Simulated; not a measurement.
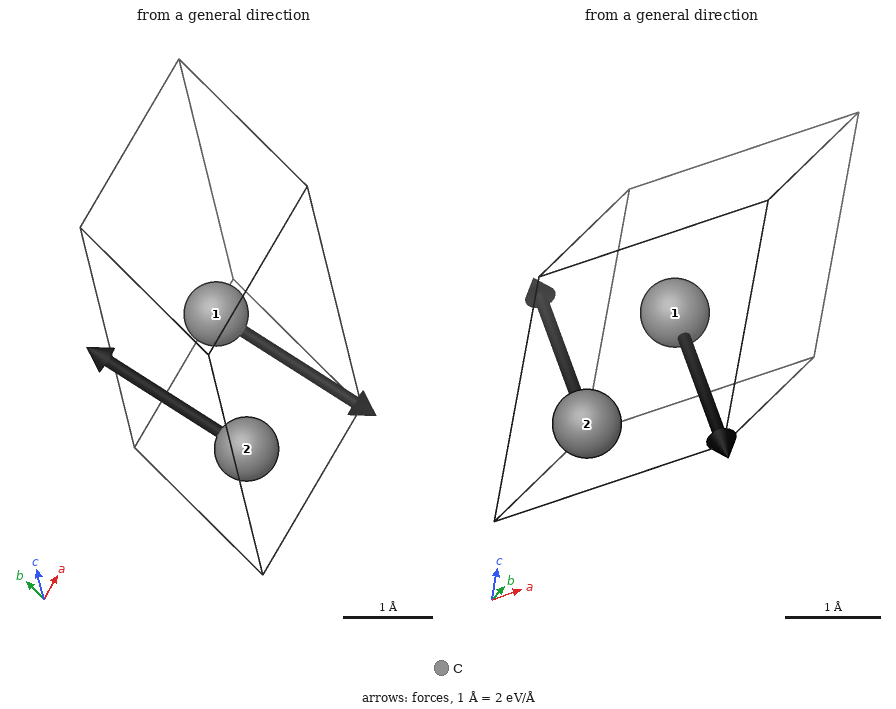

We look at a spheres-only model of the crystal from two general directions. One cell (the run's own, in a reduced setting) is framed, with atoms on its boundary repeated. The arrows are the computed forces on the atoms.

System: C. All computed values are from the program, DFT PBE, scalar-relativistic, plane waves, PAW. Settings: a basis cut at 420 eV, k-points about 0.25 Å⁻¹ apart, Gaussian smearing of 0.02 eV, no spin polarisation.

Is the structure at rest?

No. The atoms still feel forces of up to about 3.6 eV/Å, far above a usual threshold of 0.01 to 0.03 eV/Å.

Which atom carries the strongest force?

C1 and C2, about 3.6 eV/Å.

The model was built from a structure as deposited in the Crystallography Open Database. The cell was then strained or its atoms displaced on purpose. The program was used for an electronic-structure calculation on it.

Run time: the PBE single point behind this (2 atoms in its input) took 3.4 s on one thread (processor not recorded). The program was a development build.
